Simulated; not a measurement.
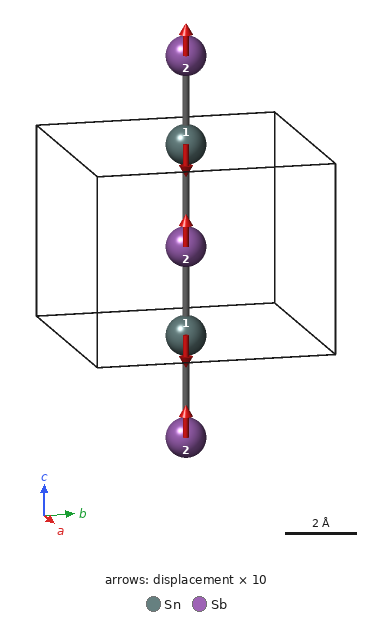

A relaxation of a wire of composition SnSb. The starting structure is drawn; red arrows show the displacements (the part carried along by the change of the cell is left out), 10 times their true length.

The picture is a ball-and-stick view of the cell of the calculation, with the vacuum cut short, seen slightly off an axis.

Case: dimerised chain of atoms.

All numbers below come from DFT PBE, scalar-relativistic, plane waves, PAW.

Input
```yaml
crystal:
  lattice:
    - [9.0, 0.0, 0.0]
    - [0.0, 9.3, 0.0]
    - [0.0, 0.0, 5.5712937123]
  atoms:
    - { symbol: Sn, position: [0.5, 0.5, 0.0], spin: 0.5 }
    - { symbol: Sb, position: [0.5, 0.5, 0.465], spin: 0.5 }
basis:
  ecutwfc: 420
kpoints:
  mp_grid: { grid: [1, 1, 12] }
hamiltonian:
  xc: pbe
scf:
  occupations: { method: gaussian, width: 0.05 }
output:
  forces: true
  stress: true
  eigenvalues: true
  populations: true
  write_density: true
  write_potential: true
  elf: true
  volumetric_format: npy
magnetization:
  spin_polarized: true
relax:
  adjacent_minimum: "off"
  f_tol: 0.01
  max_steps: 45
  cell: { fix: [a, b, alpha, beta, gamma], stress_tol: 0.03 }
```

Launched with:
```bash
dft run input.yaml --threads 2 --pin off --max-ram 5120MiB --backend cpu --events-out ev --progress --plain --runs-dir out
```

What happened in the run?

Answer. Over 3 accepted moves (4 points after the start) the energy falls by 73.7 meV per cell of the calculation. Largest force component: 0.79 eV/Å at the start, 0.00096 eV/Å at the end. At 1 point the geometry stayed and the basis and grid were re-selected for the new cell (energy shift of 0.3 meV per cell of the calculation at most each time). The largest moves relative to the layer's centre, 0.096 Å, are those of Sn1 and Sb2. By element the largest moves are Sn 0.096 Å, Sb 0.096 Å. Along the periodic axis the drawn cell goes c 5.571 → 5.478 Å (−1.7 %). Near-neighbour distances that change, for instance: Sn1–Sb2 2.981 → 2.739 Å, Sn1–Sb2 (another image) 2.591 → 2.739 Å. The program noted that the starting moments weren't kept.

Limits of the set-up: the k-point mesh is coarse for a cell with partly filled bands.

The PBE cell relaxation behind this (2 atoms in its input) needed 56 s of wall time on 2 threads of Arm Neoverse V1, with a peak memory of 0.65 GiB. The host was shared with other jobs. The program was a development build.
